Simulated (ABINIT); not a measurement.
# Optical-spectrum calculation, with input and output: I (part 2 of 2)

I (Fmmm, 1 atom in the cell); Kohn-Sham DFT of a periodic cell, LDA, PseudoDojo NC SR LDA v0.4.1 standard, no spin polarisation (ABINIT 10.8.3); cutoff 707.5 eV, 10×10×10 k-mesh, fermi-dirac of 0.05 eV. The structure derives from a Materials Project entry.

Geometry of the input (Å; fractional positions):
```
0.0000  2.3656  3.9098
2.1922  0.0000  3.9098
2.1922  2.3656  0.0000
I  0.0000  0.0000  0.0000
```

The program's output, continued:
```
--- !ResultsGS
iteration_state: {dtset: 1, }
comment   : Summary of ground state results
lattice_vectors:
- [  0.0000000,   4.4703370,   7.3885270, ]
- [  4.1427435,   0.0000000,   7.3885270, ]
- [  4.1427435,   4.4703370,   0.0000000, ]
lattice_lengths: [   8.63564,    8.47069,    6.09477, ]
lattice_angles: [ 70.584,  67.686,  41.731, ] # degrees, (23, 13, 12)
lattice_volume:   2.7366306E+02
convergence: {deltae:  8.882E-14, res2:  3.289E-14, residm:  2.444E-04, diffor: null, }
etotal    :  -1.30105353E+01
entropy   :   0.00000000E+00
fermie    :   7.07241253E-02
cartesian_stress_tensor: # hartree/bohr^3
- [  1.02099555E-04,   1.27859270E-13,   2.57026607E-15, ]
- [  1.27859270E-13,   1.14248780E-04,  -7.40724814E-14, ]
- [  2.57026607E-15,  -7.40724814E-14,   5.32445973E-05, ]
pressure_GPa:  -2.6439E+00
xred      :
- [  0.0000E+00,   0.0000E+00,   0.0000E+00,  I]
cartesian_forces: # hartree/bohr
- [ -0.00000000E+00,  -0.00000000E+00,  -0.00000000E+00, ]
force_length_stats: {min:   0.00000000E+00, max:   0.00000000E+00, mean:   0.00000000E+00, }
...

 Integrated electronic density in atomic spheres:
 ------------------------------------------------
 Atom  Sphere_radius  Integrated_density
    1        2.00000          2.81873929
================================================================================

 ----iterations are completed or convergence reached----

 Mean square residual over all n,k,spin=   35.519E-08; max=  24.443E-05
 reduced coordinates (array xred) for    1 atoms
       0.000000000000      0.000000000000      0.000000000000
 rms dE/dt=  0.0000E+00; max dE/dt=  0.0000E+00; dE/dt below (all hartree)
    1       0.000000000000      0.000000000000      0.000000000000

 cartesian coordinates (angstrom) at end:
    1      0.00000000000000     0.00000000000000     0.00000000000000

 cartesian forces (hartree/bohr) at end:
    1     -0.00000000000000    -0.00000000000000    -0.00000000000000
 frms,max,avg= 0.0000000E+00 0.0000000E+00   0.000E+00  0.000E+00  0.000E+00 h/b

 cartesian forces (eV/Angstrom) at end:
    1     -0.00000000000000    -0.00000000000000    -0.00000000000000
 frms,max,avg= 0.0000000E+00 0.0000000E+00   0.000E+00  0.000E+00  0.000E+00 e/A
 length scales=  8.635638045528  8.470693944080  6.094771243993 bohr
              =  4.569782852200  4.482498192700  3.225214045800 angstroms
 Fermi (or HOMO) energy (hartree) =   0.07072   Average Vxc (hartree)=  -0.31770
 Eigenvalues (hartree) for nkpt= 171  k points:
 kpt#   1, nband=  8, wtk=  0.00100, kpt=  0.0000  0.0000  0.0000 (reduced coord)
  -0.44201    0.00149    0.09897    0.10819    0.22766    0.35196    0.37190    0.52292
      occupation numbers for kpt#   1
   2.00000    2.00000    0.00000    0.00000    0.00000    0.00000    0.00000    0.00000
 prteigrs : prtvol=0 or 1, do not print more k-points.

--- !EnergyTerms
iteration_state     : {dtset: 1, }
comment             : Components of total free energy in Hartree
kinetic             :  3.12494284610080E+00
hartree             :  1.18084610913840E+00
xc                  : -3.94267338555885E+00
Ewald energy        : -1.06015314276184E+01
psp_core            :  4.39624567449823E-01
local_psp           : -5.21879521950120E+00
non_local_psp       :  2.00725812496389E+00
internal            : -1.30103283850255E+01
'-kT*entropy'       : -2.06944265440898E-04
total_energy        : -1.30105353292909E+01
total_energy_eV     : -3.54034702112318E+02
band_energy         : -8.88892904576952E-01
...

 Cartesian components of stress tensor (hartree/bohr^3)
  sigma(1 1)=  1.02099555E-04  sigma(3 2)= -7.40724814E-14
  sigma(2 2)=  1.14248780E-04  sigma(3 1)=  2.57026607E-15
  sigma(3 3)=  5.32445973E-05  sigma(2 1)=  1.27859270E-13

-Cartesian components of stress tensor (GPa)         [Pressure= -2.6439E+00 GPa]
- sigma(1 1)=  3.00387261E+00  sigma(3 2)= -2.17928764E-09
- sigma(2 2)=  3.36131516E+00  sigma(3 1)=  7.56198386E-11
- sigma(3 3)=  1.56651014E+00  sigma(2 1)=  3.76174959E-09

================================================================================
== DATASET  2 ==================================================================

--- !DatasetInfo
iteration_state: {dtset: 2, }
dimensions: {natom: 1, nkpt: 171, mband: 20, nsppol: 1, nspinor: 1, nspden: 1, mpw: 1758, }
cutoff_energies: {ecut:  26.0, pawecutdg:  -1.0, }
electrons: {nelect:   7.00000000E+00, charge:   0.00000000E+00, occopt:   3.00000000E+00, tsmear:   1.83747000E-03, }
meta: {optdriver: 0, ionmov: 0, optcell: 0, iscf: -3, paral_kgb: 0, }
...

 mkfilename : getden/=0, take file _DEN from output of DATASET   1.

 Exchange-correlation functional for the present dataset will be:
  LDA: Perdew-Wang 92 LSD fit to Ceperley-Alder data - ixc=7
  J.P.Perdew and Y.Wang, PRB 45, 13244 (1992)

 Real(R)+Recip(G) space primitive vectors, cartesian coordinates (Bohr,Bohr^-1):
 R(1)=  0.0000000  4.4703370  7.3885270  G(1)= -0.1206930  0.1118484  0.0676725
 R(2)=  4.1427435  0.0000000  7.3885270  G(2)=  0.1206930 -0.1118484  0.0676725
 R(3)=  4.1427435  4.4703370  0.0000000  G(3)=  0.1206930  0.1118484 -0.0676725
 Unit cell volume ucvol=  2.7366306E+02 bohr^3
 Angles (23,13,12)=  7.05836908E+01  6.76855441E+01  4.17307651E+01 degrees

 getcut: wavevector=  0.0000  0.0000  0.0000  ngfft=  40  40  40
         ecut(hartree)=     26.000   => boxcut(ratio)=   2.01963
--------------------------------------------------------------------------------

================================================================================

--- !BeginCycle
iteration_state: {dtset: 2, }
solver: {iscf: -3, nstep: 120, nline: 4, wfoptalg: 0, }
tolerances: {tolwfr: 1.00E-12, }
...

     iter   Etot(hartree)      deltaE(h)  residm     vres2
 Non-SCF case, kpt    1 (  0.00000  0.00000  0.00000), residuals and eigenvalues=
  8.93E-13  3.27E-13  4.77E-13  2.20E-13  8.45E-13  6.44E-13  7.62E-14  1.38E-13
  1.09E-13  9.78E-14  2.02E-13  6.31E-14  7.00E-14  9.47E-13  9.40E-13  7.40E-13
  1.85E-10  9.53E-09  1.41E-09  7.77E-08
 -4.4201E-01  1.4946E-03  9.8968E-02  1.0819E-01  2.2766E-01  3.5196E-01
  3.7190E-01  5.2289E-01  5.2960E-01  5.3389E-01  5.7048E-01  7.3969E-01
  7.3990E-01  8.7756E-01  9.5177E-01  1.0244E+00  1.0497E+00  1.0611E+00
  1.0709E+00  1.0872E+00
 prteigrs : prtvol=0 or 1, do not print more k-points.

--- !ResultsGS
iteration_state: {dtset: 2, }
comment   : Summary of ground state results
lattice_vectors:
- [  0.0000000,   4.4703370,   7.3885270, ]
- [  4.1427435,   0.0000000,   7.3885270, ]
- [  4.1427435,   4.4703370,   0.0000000, ]
lattice_lengths: [   8.63564,    8.47069,    6.09477, ]
lattice_angles: [ 70.584,  67.686,  41.731, ] # degrees, (23, 13, 12)
lattice_volume:   2.7366306E+02
convergence: {deltae:  0.000E+00, res2:  0.000E+00, residm:  9.999E-13, diffor:  0.000E+00, }
etotal    :  -1.30105353E+01
entropy   :   0.00000000E+00
fermie    :   7.07241250E-02
cartesian_stress_tensor: null
pressure_GPa: null
xred      :
- [  0.0000E+00,   0.0000E+00,   0.0000E+00,  I]
cartesian_forces: null
force_length_stats: {min: null, max: null, mean: null, }
...

 Integrated electronic density in atomic spheres:
 ------------------------------------------------
 Atom  Sphere_radius  Integrated_density
    1        2.00000          2.81873929
================================================================================

 ----iterations are completed or convergence reached----

 Mean square residual over all n,k,spin=   42.088E-14; max=  99.987E-14
 reduced coordinates (array xred) for    1 atoms
       0.000000000000      0.000000000000      0.000000000000

 cartesian coordinates (angstrom) at end:
    1      0.00000000000000     0.00000000000000     0.00000000000000
 length scales=  8.635638045528  8.470693944080  6.094771243993 bohr
              =  4.569782852200  4.482498192700  3.225214045800 angstroms
 Eigenvalues (hartree) for nkpt= 171  k points:
 kpt#   1, nband= 20, wtk=  0.00100, kpt=  0.0000  0.0000  0.0000 (reduced coord)
  -0.44201    0.00149    0.09897    0.10819    0.22766    0.35196    0.37190    0.52289
   0.52960    0.53389    0.57048    0.73969    0.73990    0.87756    0.95177    1.02436
   1.04974    1.06110    1.07088    1.08717
      occupation numbers for kpt#   1
   2.00000    2.00000    0.00000    0.00000    0.00000    0.00000    0.00000    0.00000
   0.00000    0.00000    0.00000    0.00000    0.00000    0.00000    0.00000    0.00000
   0.00000    0.00000    0.00000    0.00000
 prteigrs : prtvol=0 or 1, do not print more k-points.

--- !EnergyTerms
iteration_state     : {dtset: 2, }
comment             : Components of total free energy in Hartree
kinetic             :  3.12494276452614E+00
hartree             :  1.18084610913840E+00
xc                  : -3.94267338555885E+00
Ewald energy        : -1.06015314276184E+01
psp_core            :  4.39624567449823E-01
local_psp           : -5.21879521950120E+00
non_local_psp       :  2.00725820431586E+00
internal            : -1.30103283872482E+01
'-kT*entropy'       : -2.06944266199549E-04
total_energy        : -1.30105353315144E+01
...

--- !EnergyTermsDC
iteration_state     : {dtset: 2, }
comment             : '"Double-counting" decomposition of free energy'
band_energy         : -8.88892907205914E-01
Ewald energy        : -1.06015314276184E+01
psp_core            :  4.39624567449823E-01
xc_dc               : -1.95952861762841E+00
internal            : -1.30103283850029E+01
'-kT*entropy'       : -2.06944266199549E-04
total_energy_dc     : -1.30105353292691E+01
...

================================================================================
== DATASET  3 ==================================================================

--- !DatasetInfo
iteration_state: {dtset: 3, }
dimensions: {natom: 1, nkpt: 171, mband: 16, nsppol: 1, nspinor: 1, nspden: 1, mpw: 1758, }
cutoff_energies: {ecut:  26.0, pawecutdg:  -1.0, }
electrons: {nelect:   7.00000000E+00, charge:   0.00000000E+00, occopt:   3.00000000E+00, tsmear:   1.83747000E-03, }
meta: {optdriver: 8, wfk_task: 7, }
...

 mkfilename : getwfk/=0, take file _WFK from output of DATASET   2.

 Exchange-correlation functional for the present dataset will be:
  LDA: Perdew-Wang 92 LSD fit to Ceperley-Alder data - ixc=7
  J.P.Perdew and Y.Wang, PRB 45, 13244 (1992)

--------------------------------------------------------------------------------

 Computation of velocity matrix elements (DDK)

 Parameters extracted from the Abinit header:
    ecut:     26.0
    nkpt:    1000
    mband:   20
    nsppol:  1
    nspinor: 1
    useylm:  0
    inclvkb: 2
    bmin: 1, bmax: 20
    Computing diagonal and off-diagonal matrix elements
    Between band index bmin: 1, bmax: 20

== END DATASET(S) ==============================================================
================================================================================

 -outvars: echo values of variables after computation  --------
            acell      8.6356380455E+00  8.4706939441E+00  6.0947712440E+00 Bohr
           etotal1    -1.3010535329E+01
           etotal2    -1.3010535329E+01
           etotal3     0.0000000000E+00
            fcart1    -0.0000000000E+00 -0.0000000000E+00 -0.0000000000E+00
            fcart3     0.0000000000E+00  0.0000000000E+00  0.0000000000E+00
            rprim      0.0000000000E+00  5.1766145560E-01  8.5558554070E-01
                       4.8906778600E-01  0.0000000000E+00  8.7224578000E-01
                       6.7972092260E-01  7.3347083610E-01  0.0000000000E+00
           strten1     1.0209955470E-04  1.1424878026E-04  5.3244597337E-05
                      -7.4072481369E-14  2.5702660713E-15  1.2785926977E-13
           strten3     0.0000000000E+00  0.0000000000E+00  0.0000000000E+00
                       0.0000000000E+00  0.0000000000E+00  0.0000000000E+00
 Calculation completed.
```

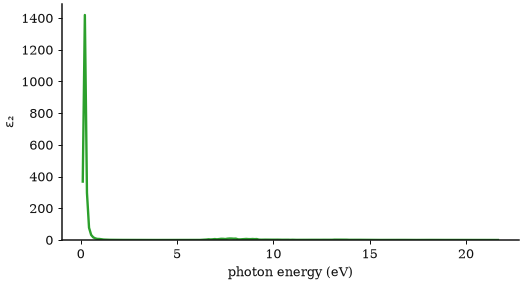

**Figure 1.** Imaginary part of the dielectric function (first component that the program prints). The highest peak, 1419.6, lies at 0.22 eV.

Key numbers:

```csv
quantity,value
outcome,converged
space group (tolerance 0.01 Å),Fmmm (69)
electrons treated,7
free energy,−354.0347 eV
Fermi energy,1.925 eV
gap on the k-point mesh,none (metallic)
pressure,−2.64 GPa
largest force (length of the vector),under 0.001 eV/Å
```

Notes:

Points of doubt noted for this run: no intraband term. The cell holds an odd number of electrons but the run has no spin polarisation.

Hardware used: one thread of Arm Neoverse V2. The host was shared with other jobs.
